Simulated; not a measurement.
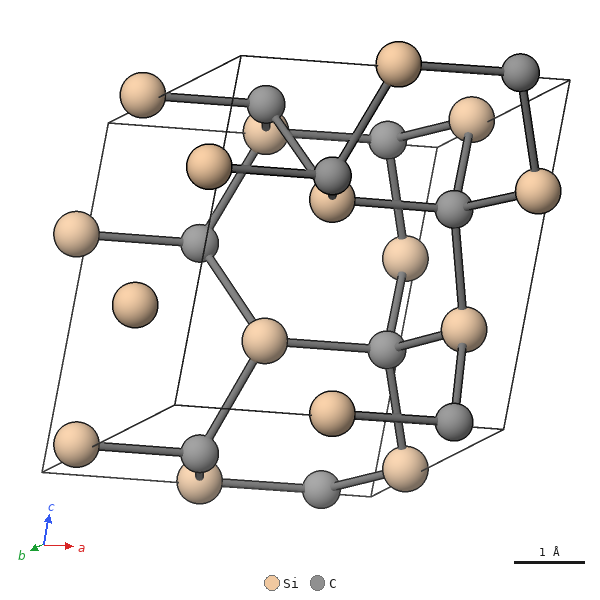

This ball-and-stick model is shown from a general direction. The wireframe shows the supercell. The host is SiC, in a cell of 12 sites, and the cell carries a charge of +1.

### What kind of defect was put in?

A carbon vacancy. Around the empty site lie four Si at about 1.9 to 2.0 Å.

Run with DFT PBE, scalar-relativistic, plane waves, PAW and these settings: a 420 eV plane-wave basis, a 2×2×2 sampling of the Brillouin zone, Gaussian smearing of 0.01 eV, collinear spins.

### Is there a net moment in the defective cell?

Yes, a net moment of 0.5 μB per cell in this solution, though bands are partly filled on the k-mesh, so it needn't be a moment of the defect.

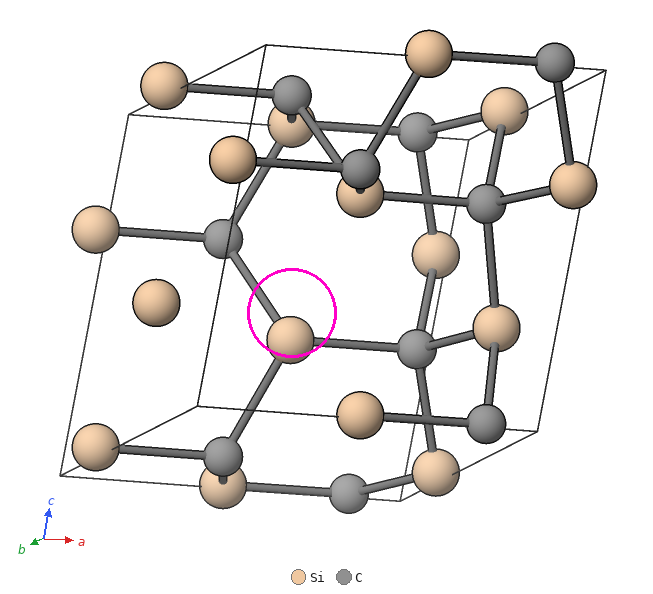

The same cell with a ring at the defect's site.

The atoms were relaxed in the host's cell with DFT PBE, scalar-relativistic, plane waves, PAW.

Timing: the PBE relaxation behind this (11 atoms in its input) needed 11 s of wall time on 4 threads of Arm Neoverse N1, with a peak memory of 0.41 GiB. The machine was shared, so the time is rough. The program was a development build.
